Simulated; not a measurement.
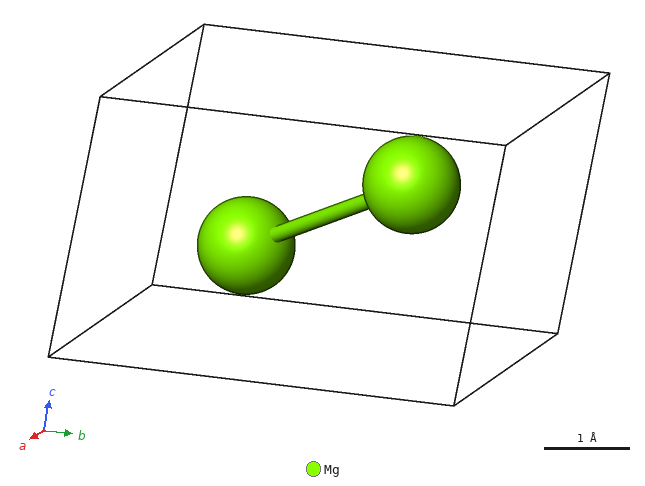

Structure drawing (ball-and-stick), viewed slightly off an axis. Atoms at the boundary of the conventional unit cell (the box) are drawn once for each face, edge or corner they touch.

Treated as bonds: Mg–Mg up to 3.35 Å (cut-off distances).

> How many atoms are there in one cell?

2 (magnesium), counting shared atoms by their share.

> What lattice type does the structure have?

Primitive monoclinic.

> Describe the bonded network.

The bonds build a three-dimensional framework.

The structure was taken from a structure as deposited in the Crystallography Open Database. The cell was then strained or its atoms displaced on purpose. A calculation with the program used it as input.

The PBEsol single point behind this (2 atoms in its input) took 37 s of wall time on one thread of Arm Neoverse V1, with a peak memory of 0.71 GiB. The host was shared, and the program was a development build.
